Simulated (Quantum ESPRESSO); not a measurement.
System: Bi (space group P2/m).

Computed with Quantum ESPRESSO 7.5: plane-wave DFT, no spin polarisation; energies at scaled volumes of the given cell, shape and fractions fixed, counted from the fit's minimum, third-order Birch-Murnaghan fit. All runs: no spin polarisation.

| setting | value |
| --- | --- |
| occupations | Fermi–Dirac |
| smearing width | 0.05 eV |

Settings that differ: PBEsol: density cutoff 3590 eV, wave cutoff 898 eV, k mesh 8×8×4, potentials PseudoDojo-0.4.1-SR-PBEsol-standard; LDA: density cutoff 3810 eV, wave cutoff 952 eV, k mesh 8×8×4, potentials PseudoDojo-0.4.1-SR-LDA-standard; r2SCAN: density cutoff 3590 eV, wave cutoff 898 eV, k mesh 4×4×2, potentials SG15-PBE-1.2.

What does the calculation give for the energy against volume, with one curve for each functional? The cases: PBEsol; LDA; r2SCAN.

The fitted equilibrium volumes, smallest first, are LDA 32.551, PBEsol 33.358, r2SCAN 34.505 Å³/atom. The fitted bulk moduli, smallest first, are r2SCAN 45.0, PBEsol 53.9, LDA 57.5 GPa.

PBEsol:
```
volume (Å³/atom)  energy (meV/atom)
           31.60              17.35
           32.27               6.37
           32.94               0.90
           33.61               0.33
           34.29               4.12
           34.96              11.82
           35.63              22.98
```

LDA:
```
volume (Å³/atom)  energy (meV/atom)
           31.60               5.30
           32.27               0.44
           32.94               0.83
           33.61               5.87
           34.29              15.05
           34.96              27.90
           35.63              44.02
```

r2SCAN:
```
volume (Å³/atom)  energy (meV/atom)
           31.60              40.40
           32.27              22.99
           32.94              10.83
           33.61               3.39
           34.29               0.20
           34.96               0.82
           35.63               4.87
```

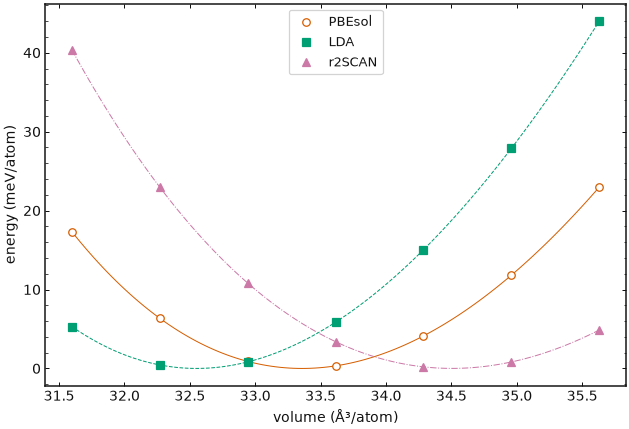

Note: coarse k mesh (r2SCAN); potentials made for another functional (r2SCAN); spin-orbit coupling left out, heavy elements; the atomic fractions, and in a volume scan the shape, are frozen while scaling, which makes layered, chain and framework solids too stiff.

Wall times with 2 atoms in the input: PBEsol single point (7 runs), 21 to 28 s each; r2SCAN single point (7 runs), 23 to 25 s each; LDA single point (7 runs), 31 to 62 s each; PBEsol equation of state, 2.6 min; r2SCAN equation of state, 2.8 min; LDA equation of state, 6.3 min. They ran on 2 MPI ranks of Arm Neoverse V1 or Intel Xeon 6975P-C (Granite Rapids). Launch command: `OMP_NUM_THREADS=1 mpirun -n 2 pw.x -nk 2 -in pw.in > pw.out`. Each time covers all that its run computed. The hosts were shared with other jobs.
